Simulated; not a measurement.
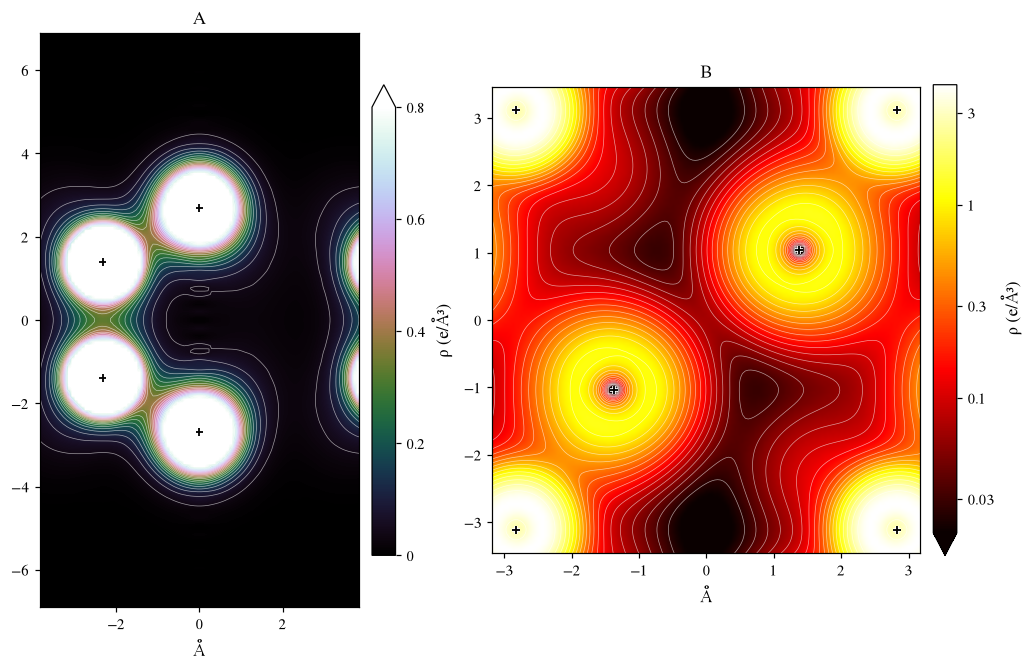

The valence electron density of 2 systems, each on a plane through atoms (crosses mark nuclei in the plane).

Level of theory: DFT LDA, scalar-relativistic, plane waves, PAW.

System 1: ZrS2, the (110) plane of the conventional cell. Space group P-3m1; a structure from a database of computed crystals, not necessarily the ambient phase.

```
CELL_PARAMETERS angstrom
3.59576 0.00000 0.00000
-1.79788 3.11402 0.00000
0.00000 0.00000 5.65466
ATOMIC_POSITIONS crystal
Zr 0.00000 0.00000 0.00000
S 0.66667 0.33333 0.74333
S 0.33333 0.66667 0.25667
```

System 2: InSe (slab), the (110) plane of the calculation cell, a cut from vacuum to vacuum. Not relaxed (largest force component 0.4 eV/Å).

Which map belongs to which system?

Panel A is system 2, InSe: the plane holds Se and In. In–Se (2.66 Å): ρ at the midpoint is about 0.39 e/Å³. Panel B is system 1, ZrS2: the plane holds Zr and S. Zr–S (2.53 Å): ρ at the midpoint is about 0.46 e/Å³.

Timing: of two timed runs behind this (inputs of 3 to 4 atoms), the shorter needed 34 s of wall time and the longer 35 s, on 2 threads of Intel Xeon at 2.5 GHz (Skylake/Cascade Lake). For example: LDA cell relaxation, 34 s. The hosts were shared, and the program was a development build.
